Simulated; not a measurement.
## Run report: SnO, single-point calculation

SnO (slab, 8 atoms in the cell), computed with DFT, PBE, dispersion d3bj, plane waves, PAW, PAW set soft_1, no spin polarisation.

The structure derives from a Materials Project entry. Some settings of this run were made unusual or wrong on purpose. Figures and captions count atoms from 1; the log counts them from 0 in places.

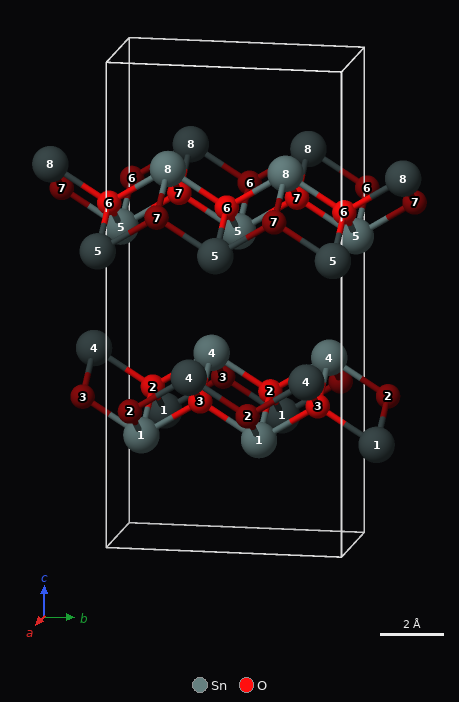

The input geometry (ball-and-stick view of the 1 × 2 repeat of the cell, with the vacuum cut short, seen slightly off an axis; neighbours outside the cell are drawn fainter; atoms are numbered from 1 in the order of the input). Near neighbours in the crystal (not all of them lie inside the picture): Sn has 4 O at 2.25 Å; O has 4 Sn at 2.25 Å.

**The input**
```yaml
crystal:
  lattice:
    - [3.8201630995, 0.0, 0.0]
    - [0.0, 3.8201630995, 0.0]
    - [0.0, 0.0, 22.2260821294]
  atoms:
    - { symbol: Sn, position: [0.75, 0.25, 0.2024648327] }
    - { symbol: O, position: [0.25, 0.25, 0.2555880192] }
    - { symbol: O, position: [0.75, 0.75, 0.2555912026] }
    - { symbol: Sn, position: [0.25, 0.75, 0.3086950865] }
    - { symbol: Sn, position: [0.375, 1.0, 0.4933243121] }
    - { symbol: O, position: [0.875, 1.0, 0.5464300247] }
    - { symbol: O, position: [0.375, 0.5, 0.5464332007] }
    - { symbol: Sn, position: [0.875, 0.5, 0.5995534364] }
basis:
  ecutwfc: 420
kpoints:
  mp_grid: { grid: [7, 7, 1] }
hamiltonian:
  xc: pbe
  pseudopotentials: { kind: paw, paw: { folder: soft_1 } }
  dispersion: d3bj
scf:
  occupations: { method: gaussian, width: 0.05 }
  convergence: { dr2_threshold: 1.0e-14 }
  max_iter: 100
output:
  forces: true
  eigenvalues: true
efield:
  axis: 3
  dipole_correction: true
  ramp_width: 0.04
```

Command:
```bash
dft run input.yaml --threads 2 --pin off --max-ram 6144MiB --backend cpu --events-out ev --progress --plain --runs-dir out
```

**Log**
```
Engine: dft, aarch64-unknown-linux-gnu
Pseudopotentials: kind: paw
Pseudopotential: Sn, paw, valence charge 14, recommended cutoff 420 eV (normal), [file]
Pseudopotential: O, paw, valence charge 6, recommended cutoff 420 eV (normal), [file]
Functional definition: PBE
  parameter kappa = 0.804
  parameter beta = 0.06672455060314922
  exchange = pbe_x(kappa = kappa, mu = beta*pi^2/3)
  correlation = pbe_c(beta = beta)
Crystal: 8 atoms, lattice volume = 324.360 Å³
Basis set: ecut = 420 eV, 6355 PW (Γ), exchange–correlation on 54×54×300 points (8 copies of the dense FFT grid, shifted against one another)
Bands: 48, of which v1, the nominal top of the filled ones, is band 40 counted from 1 (39 counted from 0)
Symmetry: 1 space group operations
k-points: 25 of 49 (time reversal used)
Non-local potential: Sn, projectors of the file, l = 0: 2, l = 1: 2, l = 2: 2, l = 3: 1
Non-local potential: O, projectors of the file, l = 0: 2, l = 1: 2, l = 2: 1
PAW form: soft (Blöchl's): semilocal exchange-correlation on the pseudo side does not see the compensation charge
PAW one-centre angular grid: Sn, 590 points (default); XC on 64 Gauss nodes
PAW one-centre angular grid: O, 110 points (default); XC on 64 Gauss nodes
Initial density: superposition of atomic densities (neutral atoms: chi_scale 0, normalization atom)
Initial wavefunctions: pseudopotential atomic-orbital guess
Functional: x = pbe(κ = 0.804, μ = 0.2195149727645171), c = pbe(β = 0.06672455060314922)
SCF iter   1: F=—  HF=-26376.215233 eV  |F-HF|=—  |Δ(HF+E_count)|=         —  Δρ=9.26e-2  dr2=3.30e1  ethr=3.10e-3  p=-0.000 e·Å  D=-1.96e-7 V/Å  ΔV_dip=0.00 eV  dr2_dipole=3.24e-8  V_vac-E_F(+/−)=5.74/5.74 eV  ⟨swp⟩=7.2  Hψ=4686  notcnv=0
efield: sawtooth ramp at fractional position 0.8810 (placed from the atoms, in the widest stretch of the axis that holds none; the zero of the levels goes with the place), width 0.0400; the density the first Hamiltonian is built on has a dipole p = -0.000 e·Å; the dipole correction subtracts the counter field D = -1.96e-7 V/Å, which shifts the + side's vacuum level by +0.00 eV against the − side's; the planar-averaged density in the ramp window peaks in size at 1.7e-6 e/Å³
preconditioner: auto → Resta (q_TF=auto, 2.161 Å⁻¹)  ε∞=2.0  [insulator: Δε(μ)=3.237 eV  Ē_g=18.179 eV  σ=0.050 eV  W_gap=1.00  n_scr=50 (ndim 8)  ℏωp=18.4 eV  f_vac=0.457  D(μ)=0.00/eV (n_scr^D=0)  ε∞_Penn≈2.0  vacuum switching on, ρ_ref=2.4e-2 e/Å³]
SCF iter   2: F=—  HF=-26370.106949 eV  |F-HF|=—  |Δ(HF+E_count)|=    6.11e0  Δρ=6.51e-2  dr2=1.02e1  ethr=3.10e-3  p=-0.000 e·Å  D=-4.52e-5 V/Å  ΔV_dip=0.00 eV  dr2_dipole=3.36e-8  V_vac-E_F(+/−)=3.15/3.14 eV  ⟨swp⟩=4.9  Hψ=3140  notcnv=0  defer=81
SCF iter   3: F=—  HF=-26368.188128 eV  |F-HF|=—  |Δ(HF+E_count)|=    1.92e0  Δρ=1.42e-2  dr2=6.15e-1  ethr=3.10e-3  p=-0.000 e·Å  D=-1.69e-5 V/Å  ΔV_dip=0.00 eV  dr2_dipole=8.27e-12  V_vac-E_F(+/−)=4.19/4.19 eV  ⟨swp⟩=3.0  Hψ=2137  notcnv=0  defer=82
SCF iter   4: F=—  HF=-26368.135043 eV  |F-HF|=—  |Δ(HF+E_count)|=   5.31e-2  Δρ=5.66e-3  dr2=1.79e-1  ethr=7.69e-4  p=-0.000 e·Å  D=-1.39e-5 V/Å  ΔV_dip=0.00 eV  dr2_dipole=2.84e-11  V_vac-E_F(+/−)=3.55/3.55 eV  ⟨swp⟩=3.0  Hψ=1813  notcnv=0  defer=80
SCF iter   5: F=—  HF=-26368.103979 eV  |F-HF|=—  |Δ(HF+E_count)|=   3.11e-2  Δρ=1.92e-3  dr2=1.97e-2  ethr=2.24e-4  p=-0.000 e·Å  D=-2.12e-5 V/Å  ΔV_dip=0.00 eV  dr2_dipole=1.42e-10  V_vac-E_F(+/−)=3.85/3.85 eV  ⟨swp⟩=2.8  Hψ=1597  notcnv=0  defer=80
SCF iter   6: F=—  HF=-26368.100391 eV  |F-HF|=—  |Δ(HF+E_count)|=   3.59e-3  Δρ=3.92e-4  dr2=1.90e-3  ethr=2.46e-5  p=-0.000 e·Å  D=-1.97e-5 V/Å  ΔV_dip=0.00 eV  dr2_dipole=1.43e-9  V_vac-E_F(+/−)=3.84/3.84 eV  ⟨swp⟩=2.3  Hψ=1614  notcnv=0  defer=80
SCF iter   7: F=—  HF=-26368.100352 eV  |F-HF|=—  |Δ(HF+E_count)|=   3.84e-5  Δρ=3.43e-4  dr2=6.06e-4  ethr=2.38e-6  p=-0.000 e·Å  D=-3.44e-5 V/Å  ΔV_dip=0.00 eV  dr2_dipole=2.92e-9  V_vac-E_F(+/−)=3.91/3.91 eV  ⟨swp⟩=2.9  Hψ=2217  notcnv=0  defer=80
SCF iter   8: F=—  HF=-26368.100225 eV  |F-HF|=—  |Δ(HF+E_count)|=   1.28e-4  Δρ=4.89e-5  dr2=9.69e-6  ethr=7.57e-7  p=-0.000 e·Å  D=-7.58e-6 V/Å  ΔV_dip=0.00 eV  dr2_dipole=9.72e-9  V_vac-E_F(+/−)=3.89/3.89 eV  ⟨swp⟩=2.0  Hψ=1534  notcnv=0  defer=80
SCF iter   9: F=—  HF=-26368.100206 eV  |F-HF|=—  |Δ(HF+E_count)|=   1.86e-5  Δρ=3.69e-5  dr2=4.98e-6  ethr=1.21e-8  p=-0.000 e·Å  D=-5.22e-5 V/Å  ΔV_dip=0.00 eV  dr2_dipole=2.64e-8  V_vac-E_F(+/−)=3.89/3.89 eV  ⟨swp⟩=2.8  Hψ=2081  notcnv=0  defer=80
SCF iter  10: F=—  HF=-26368.100000 eV  |F-HF|=—  |Δ(HF+E_count)|=   2.06e-4  Δρ=7.34e-6  dr2=1.72e-7  ethr=6.22e-9  p=-0.000 e·Å  D=-2.04e-5 V/Å  ΔV_dip=0.00 eV  dr2_dipole=5.90e-10  V_vac-E_F(+/−)=3.89/3.89 eV  ⟨swp⟩=2.0  Hψ=1520  notcnv=0  defer=80
SCF iter  11: F=—  HF=-26368.100000 eV  |F-HF|=—  |Δ(HF+E_count)|=   1.25e-8  Δρ=1.91e-6  dr2=7.06e-9  ethr=2.15e-10  p=-0.000 e·Å  D=-2.46e-5 V/Å  ΔV_dip=0.00 eV  dr2_dipole=9.37e-12  V_vac-E_F(+/−)=3.89/3.89 eV  ⟨swp⟩=2.1  Hψ=1676  notcnv=0  defer=80
SCF iter  12: F=—  HF=-26368.100000 eV  |F-HF|=—  |Δ(HF+E_count)|=   4.84e-9  Δρ=1.71e-6  dr2=8.91e-9  ethr=8.82e-12  p=-0.000 e·Å  D=-2.56e-5 V/Å  ΔV_dip=0.00 eV  dr2_dipole=2.69e-11  V_vac-E_F(+/−)=3.89/3.89 eV  ⟨swp⟩=3.4  Hψ=2416  notcnv=0  defer=80
SCF iter  13: F=—  HF=-26368.100000 eV  |F-HF|=—  |Δ(HF+E_count)|=   1.34e-9  Δρ=2.52e-7  dr2=1.47e-10  ethr=8.82e-12  p=-0.000 e·Å  D=-2.45e-5 V/Å  ΔV_dip=0.00 eV  dr2_dipole=4.12e-12  V_vac-E_F(+/−)=3.89/3.89 eV  ⟨swp⟩=2.0  Hψ=1568  notcnv=0  defer=80
SCF iter  14: F=—  HF=-26368.100000 eV  |F-HF|=—  |Δ(HF+E_count)|=  1.38e-10  Δρ=7.30e-8  dr2=4.07e-11  ethr=1.84e-13 (applied; sched 1.00e-12)  p=-0.000 e·Å  D=-2.54e-5 V/Å  ΔV_dip=0.00 eV  dr2_dipole=4.89e-12  V_vac-E_F(+/−)=3.89/3.89 eV  ⟨swp⟩=2.3  Hψ=2182  notcnv=0  defer=80
SCF iter  15: F=—  HF=-26368.100000 eV  |F-HF|=—  |Δ(HF+E_count)|=  7.28e-12  Δρ=4.20e-8  dr2=1.63e-11  ethr=5.08e-14 (applied; sched 1.00e-12)  p=-0.000 e·Å  D=-2.45e-5 V/Å  ΔV_dip=0.00 eV  dr2_dipole=3.59e-12  V_vac-E_F(+/−)=3.89/3.89 eV  ⟨swp⟩=2.3  Hψ=2157  notcnv=0  defer=80
SCF iter  16: F=—  HF=-26368.100000 eV  |F-HF|=—  |Δ(HF+E_count)|=  3.64e-12  Δρ=1.57e-8  dr2=1.04e-12  ethr=2.04e-14 (applied; sched 1.00e-12)  p=-0.000 e·Å  D=-2.49e-5 V/Å  ΔV_dip=0.00 eV  dr2_dipole=3.44e-14  V_vac-E_F(+/−)=3.89/3.89 eV  ⟨swp⟩=2.0  Hψ=1394  notcnv=0  defer=80
SCF iter  17: F=—  HF=-26368.100000 eV  |F-HF|=—  |Δ(HF+E_count)|=  1.09e-11  Δρ=9.25e-9  dr2=2.59e-13  ethr=1.30e-15 (applied; sched 1.00e-12)  p=-0.000 e·Å  D=-2.49e-5 V/Å  ΔV_dip=0.00 eV  dr2_dipole=1.42e-14  V_vac-E_F(+/−)=3.89/3.89 eV  ⟨swp⟩=2.8  Hψ=2395  notcnv=0  defer=80
SCF iter  18: F=—  HF=-26368.100000 eV  |F-HF|=—  |Δ(HF+E_count)|=  3.64e-12  Δρ=4.02e-9  dr2=4.69e-14  ethr=3.24e-16 (applied; sched 1.00e-12)  p=-0.000 e·Å  D=-2.49e-5 V/Å  ΔV_dip=0.00 eV  dr2_dipole=2.50e-16  V_vac-E_F(+/−)=3.89/3.89 eV  ⟨swp⟩=2.0  Hψ=1603  notcnv=0  defer=80
SCF iter  19: F=-26368.100000 eV  HF=-26368.100000 eV  |F-HF|=1.46e-11  |Δ(HF+E_count)|=    0.00e0  Δρ=1.17e-9  dr2=4.55e-15  ethr=1.00e-12  p=-0.000 e·Å  D=-2.49e-5 V/Å  ΔV_dip=0.00 eV  dr2_dipole=1.36e-16  V_vac-E_F(+/−)=3.89/3.89 eV  ⟨swp⟩=14.9  Hψ=5162  notcnv=0
SCF 1 converged in 19 iterations: F = -26368.100000 eV  dr2 = 4.55e-15
  greatest PAW one-centre occupation: 0.993 electrons in one spin orbital (limit 2), on the Sn atom at site 3 (counted from 0), in its partial waves of l = 2
```

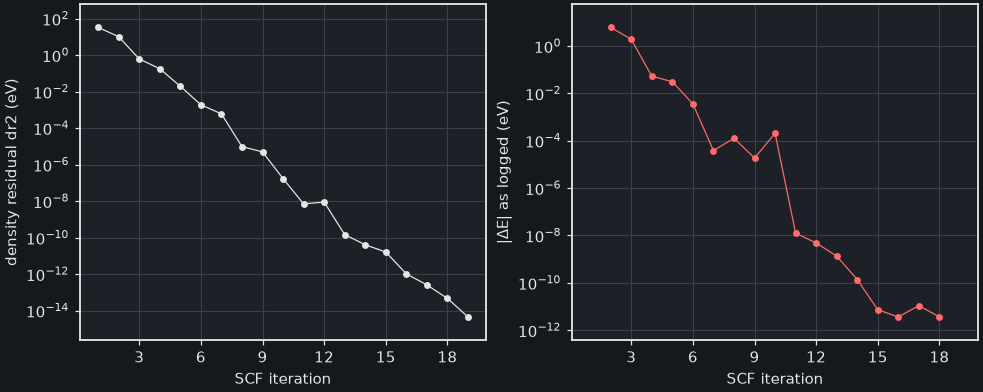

Convergence of the self-consistent field: density residual dr2 and size of the energy change against the SCF iteration. The residual falls almost steadily, with no more than small rises.

```
SCF converged after 19 iterations
Free energy (F): -26368.100000 eV
Harris-Foulkes:  -26368.100000 eV  (|F-HF|=1.46e-11)
Internal energy: -26368.100000 eV  (E = F + TS)
E sigma→0 (E₀):  -26368.100000 eV
Fermi energy:    2.272375 eV
Dipole field:    D = -0.000025 V/Å  (p = -0.000045 e·Å, saw-weighted, corrected)
Work function:   Φ+ = 3.8940 eV   Φ− = 3.8935 eV
Levels:          The Fermi level and band energies are counted from a zero that moves with the ramp; work functions are not
--- Per-component energies (eV) ---
  E_band       = -990.303191
  E_kinetic    = 1342.031106
  E_local      = -40963.818367  (includes V_loc(G=0)·N_el)
  E_nonlocal   = 790.047559
  E_hartree    = 19994.079736
  E_xc         = -788.186471
  E_vxc        = -683.537512  (∫ρ·V_xc dr)
  E_paw        = -18126.171248  (= ΣΔE_a)
  E_vpaw       = -1463.189634  (= ΣTr[D̂ρ^β])
  E_aug_tail   = 0.004189  (compensation charges beyond the density's cutoff)
  E_efield     = 0.000000  (sawtooth field / dipole correction)
  E_vefield    = 0.000000  (∫n·V_field dr)
  E_ewald      = 11385.159479
  E_disp       = -1.245984  (pairwise vdW)
  E_smearing   = -0.000000  (= −TS)
  E_closure    = 0.000000  (closes the sum)
  Σ components = -26368.100000   (vs F -26368.100000, Δ=0.00e0)
--- Forces (eV/Å), atoms counted from 1 ---
  atom   1  Sn    -0.00343044    -0.00577046     0.00059774
  atom   2  O      0.00671380    -0.02866635    -0.00022715
  atom   3  O     -0.01790853     0.01124942    -0.00013843
  atom   4  Sn    -0.01826711    -0.03412147    -0.00024074
  atom   5  Sn     0.01826738     0.03412179     0.00072471
  atom   6  O      0.01790881    -0.01125006    -0.00057567
  atom   7  O     -0.00671425     0.02866683    -0.00048566
  atom   8  Sn     0.00343039     0.00577030     0.00034524
  max |Σ_I F_I| component: 4.41e-8 eV/Å
--- Band table (eV; the first three rows and the last of 25) ---
  k-point 0: bands = ["-19.8145", "-19.8143", "-19.4535", "-19.4532", "-19.4112", "-19.4108", "-19.4106", "-19.4105", "-19.4003", "-19.4000", "-19.3677", "-19.3674", "-19.3654", "-19.3633", "-19.3366", "-19.3343", "-19.3292", "-19.3287", "-19.3286", "-19.3284", "-17.8836", "-17.8828", "-15.3814", "-15.3812", "-6.1920", "-6.0842", "-3.8838", "-3.8829", "-3.8827", "-3.8819", "-3.1667", "-2.7705", "-1.3014", "-1.3008", "-0.8962", "-0.8957", "-0.8955", "-0.8952", "0.4007", "1.0277", "3.6042", "3.9473", "3.9480", "4.9341", "5.9196", "6.2944", "6.3681", "6.3757"]
  k-point 1: bands = ["-19.8051", "-19.8049", "-19.4537", "-19.4534", "-19.4137", "-19.4132", "-19.4101", "-19.4098", "-19.4045", "-19.4042", "-19.3953", "-19.3946", "-19.3651", "-19.3648", "-19.3589", "-19.3568", "-19.3296", "-19.3291", "-19.3216", "-19.3195", "-17.7213", "-17.7205", "-15.4770", "-15.4768", "-6.1356", "-6.0394", "-3.8852", "-3.8736", "-3.7569", "-3.7551", "-3.3610", "-3.0966", "-1.5373", "-1.5114", "-1.0731", "-1.0722", "-0.9403", "-0.7843", "0.4552", "1.0510", "4.0801", "4.3479", "4.3624", "5.2312", "5.5415", "5.7424", "6.1755", "6.4742"]
  k-point 2: bands = ["-19.7790", "-19.7788", "-19.5467", "-19.5463", "-19.4194", "-19.4190", "-19.4137", "-19.4134", "-19.4091", "-19.4089", "-19.4066", "-19.4060", "-19.3579", "-19.3575", "-19.3420", "-19.3400", "-19.3323", "-19.3318", "-19.3178", "-19.3156", "-17.3099", "-17.3092", "-15.7644", "-15.7642", "-5.9508", "-5.8804", "-4.0417", "-3.9384", "-3.7272", "-3.6998", "-3.3925", "-3.3909", "-1.9364", "-1.9223", "-1.5475", "-1.5465", "-0.8611", "-0.4886", "0.5158", "1.0031", "4.2323", "4.6736", "4.6988", "4.9915", "5.2888", "5.7703", "6.1197", "6.5377"]
  k-point 24: bands = ["-19.7363", "-19.7360", "-19.6695", "-19.6690", "-19.4221", "-19.4218", "-19.4206", "-19.4204", "-19.4025", "-19.4021", "-19.4005", "-19.4002", "-19.3432", "-19.3428", "-19.3338", "-19.3334", "-19.3216", "-19.3198", "-19.3144", "-19.3119", "-16.7032", "-16.7026", "-16.2015", "-16.2011", "-5.8152", "-5.7747", "-5.2431", "-5.2011", "-3.5930", "-3.5495", "-2.9053", "-2.8760", "-2.1167", "-2.1126", "-1.5040", "-1.4837", "-0.3665", "0.0608", "0.3252", "0.7471", "3.5290", "4.0782", "4.1215", "4.7050", "6.2918", "6.5503", "6.5672", "6.8972"]
```

**What the run reported**

| quantity | value |
| --- | --- |
| outcome | converged |
| electrons treated | 80 |
| free energy | −26368.1000 eV |
| Fermi energy | 2.272 eV |
| gap on the k-point mesh | 2.42 eV |
| largest force (length of the vector) | 0.039 eV/Å |
| hardware | 2 threads of Arm Neoverse N1, 98 GiB of memory available, shared host |
| wall time | 63 s (CPU time 2.1 min) |
| peak memory | 0.63 GiB |

A setting was made wrong on purpose: an extremely tight threshold (`scf.convergence.dr2_threshold`). The threshold was met all the same, at the cost of more iterations.
